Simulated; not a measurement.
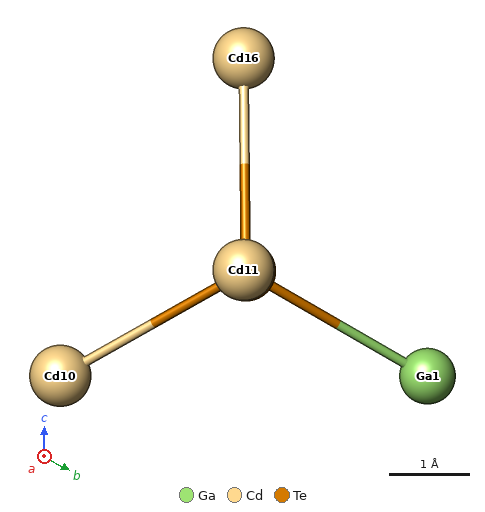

Starting structure of a defect cell of composition Cd$_{15}$GaTe$_{16}$ (cell charge +1). A ball-and-stick model of the atoms within 4.2 Å of the atom that moves most (axes of the cell of the calculation), seen along the a axis.

Theory: DFT PBEsol, scalar-relativistic, plane waves, PAW.

Input
```yaml
crystal:
  lattice:
    - [6.4910891337, -6.4910891337, 6.4910891337]
    - [-6.4910891337, 6.4910891337, 6.4910891337]
    - [-6.4910891337, -6.4910891337, -6.4910891337]
  atoms:
    - { symbol: Ga, position: [0.25, 0.25, 0.5] }
    - { symbol: Cd, position: [0.4996524046, 0.25, 0.2494604575] }
    - { symbol: Cd, position: [0.75, 0.25, 0.0] }
    - { symbol: Cd, position: [-0.0005395425, 0.4996524046, 0.5] }
    - { symbol: Cd, position: [0.25, 0.4996524046, 0.2494604575] }
    - { symbol: Cd, position: [0.9994604575, 0.25, 0.7496524046] }
    - { symbol: Cd, position: [0.75, 0.75, 0.5] }
    - { symbol: Cd, position: [0.5005395425, 0.5005395425, 0.0001919471] }
    - { symbol: Cd, position: [0.7501919471, 0.5005395425, 0.7505395425] }
    - { symbol: Cd, position: [0.0003475954, 0.7498080529, 0.2503475954] }
    - { symbol: Cd, position: [0.4996524046, -0.0005395425, 0.5] }
    - { symbol: Cd, position: [0.25, 0.75, 0.0] }
    - { symbol: Cd, position: [0.7498080529, 0.0003475954, 0.2503475954] }
    - { symbol: Cd, position: [0.5005395425, 0.7501919471, 0.7505395425] }
    - { symbol: Cd, position: [0.0003475954, 0.0003475954, -0.0001919471] }
    - { symbol: Cd, position: [0.25, -0.0005395425, 0.7496524046] }
    - { symbol: Te, position: [0.25, 0.0024451349, 0.5] }
    - { symbol: Te, position: [0.4995125209, 0.0001668295, 0.2501668295] }
    - { symbol: Te, position: [0.7506543086, 0.0004874791, 0.0006543086] }
    - { symbol: Te, position: [0.0024451349, 0.25, 0.5] }
    - { symbol: Te, position: [0.25, 0.25, 0.2524451349] }
    - { symbol: Te, position: [0.0001668295, 0.0001668295, 0.7495125209] }
    - { symbol: Te, position: [0.7493456914, 0.4998331705, 0.5] }
    - { symbol: Te, position: [0.4998331705, 0.25, -0.0006543086] }
    - { symbol: Te, position: [0.7493456914, 0.25, 0.7498331705] }
    - { symbol: Te, position: [0.0001668295, 0.4995125209, 0.2501668295] }
    - { symbol: Te, position: [0.4998331705, 0.7493456914, 0.5] }
    - { symbol: Te, position: [0.25, 0.4998331705, -0.0006543086] }
    - { symbol: Te, position: [0.7506543086, 0.7506543086, 0.2504874791] }
    - { symbol: Te, position: [0.4975548651, 0.4975548651, 0.7475548651] }
    - { symbol: Te, position: [0.0004874791, 0.7506543086, 0.0006543086] }
    - { symbol: Te, position: [0.25, 0.7493456914, 0.7498331705] }
  host:
    lattice:
      - [0.0, 3.2455445669, 3.2455445669]
      - [3.2455445669, 0.0, 3.2455445669]
      - [3.2455445669, 3.2455445669, 0.0]
    atoms:
      - { symbol: Cd, position: [0.0, 0.0, 0.0] }
      - { symbol: Te, position: [0.25, 0.25, 0.25] }
total_charge: 1
basis:
  ecutwfc: 420
  xc_grid: 2
kpoints:
  mp_grid: { grid: [2, 2, 2], shift: [0.5, 0.5, 0.5] }
hamiltonian:
  xc: pbesol
scf:
  occupations: { method: gaussian, width: 0.02 }
output:
  forces: true
  stress: false
  eigenvalues: true
  charged_corrections:
    defect_position: [0.25, 0.25, 0.5]
    epsilon: [[11.9721, 0.0, 0.0], [0.0, 11.9721, 0.0], [0.0, 0.0, 11.9721]]
  write_density: true
  write_potential: true
  elf: true
  volumetric_format: npy
relax:
  adjacent_minimum: "off"
  f_tol: 0.03
  max_steps: 40
```

Launched with:
```bash
dft run input.yaml --threads 8 --pin off --max-ram 16384MiB --backend cpu --events-out ev --progress --plain --runs-dir out
```

**Where does the relaxation end?**

The largest moves, 0.12 Å, are those of Te17, Te20, Te21 and Te30. Te17 goes along +b. By element the largest moves are Te 0.12 Å, Cd 0.05 Å. Ga stays in place. The cell stays as it was. Some distances before and after: Ga1–Te17 2.783 → 2.666 Å, Cd10–Te17 2.818 → 2.866 Å. After 2 accepted moves (3 points after the start) the energy has fallen by 0.187 eV per cell of the calculation. Largest force component: 0.38 eV/Å at the start, 0.017 eV/Å at the end. 1 step only repeated the SCF at the same geometry. The run took 78 s on 8 threads of Arm Neoverse V2, on a shared host, peak memory 3.6 GiB.

Step by step:

```tsv
step	E − E(0), meV/atom	largest force component, eV/Å	note
0	0.00	0.3842	
1	-2.42	0.3873	
2	-5.83	0.0171	
3	-5.83	0.0171	same geometry, SCF repeated
```

The end point in the same view:

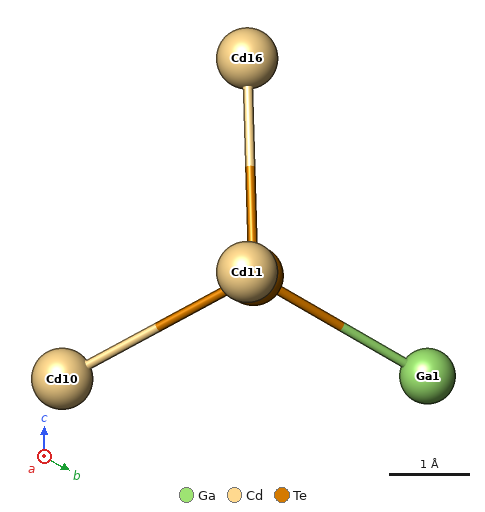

Limits of the set-up: the cell is charged, on a uniform background, and energies carry no finite-size correction.
